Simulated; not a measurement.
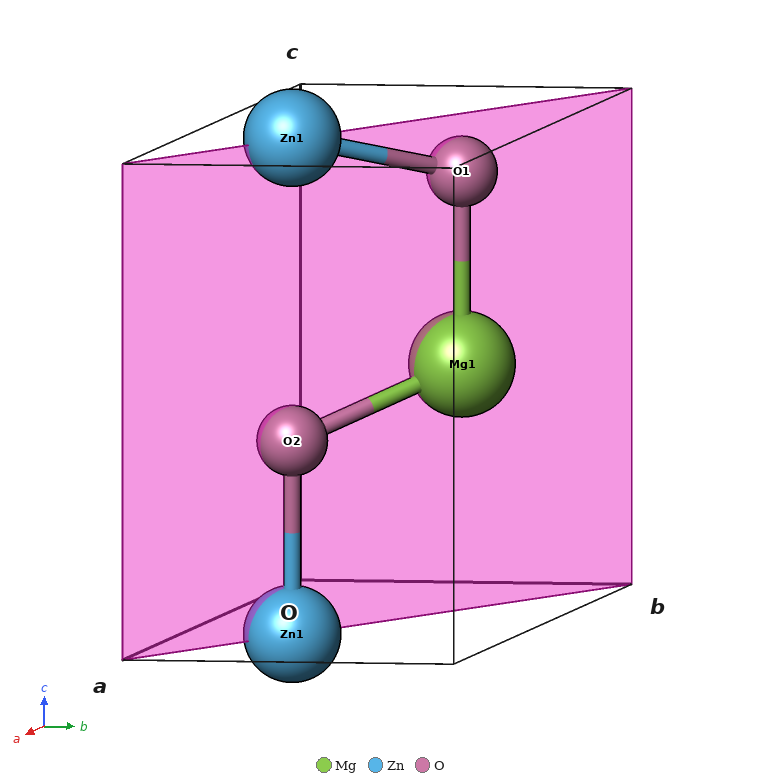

Crystal: MgZnO₂, coordinates from a relaxation at fixed volume with DFT PBE, scalar-relativistic, plane waves, PAW. The shaded plane is a symmetry element of the crystal. Symmetry computed with spglib at a tolerance of 0.002 Å; standard conventional cell.

a = 3.242 Å, b = 3.242 Å, c = 5.065 Å, α = 90.00°, β = 90.00°, γ = 120.00°.

```
atom       x       y       z
 Mg1  0.3333  0.6667  0.4953
 Zn1  0.6667  0.3333  0.0020
  O1  0.3333  0.6667  0.8834
  O2  0.6667  0.3333  0.3913
```

> Is it a mirror or a glide plane, and what is the operation?

It is a mirror plane, parallel to (1 1 0), through (1/2, 1/2, 1/2): x, y, z → −y+1, −x+1, z.

> Onto which atom does it carry each atom (up to whole multiples of a, b and c)?

Mg1 → Mg1, Zn1 → Zn1, O1 → O1, O2 → O2.

> What is the crystal's space group?

P3m1, No. 156.

Cost: the PBE fixed-volume relaxation behind this (4 atoms in its input) took 36 s of wall time on one thread of Arm Neoverse V2. The host was shared with other jobs. The program was a development build.
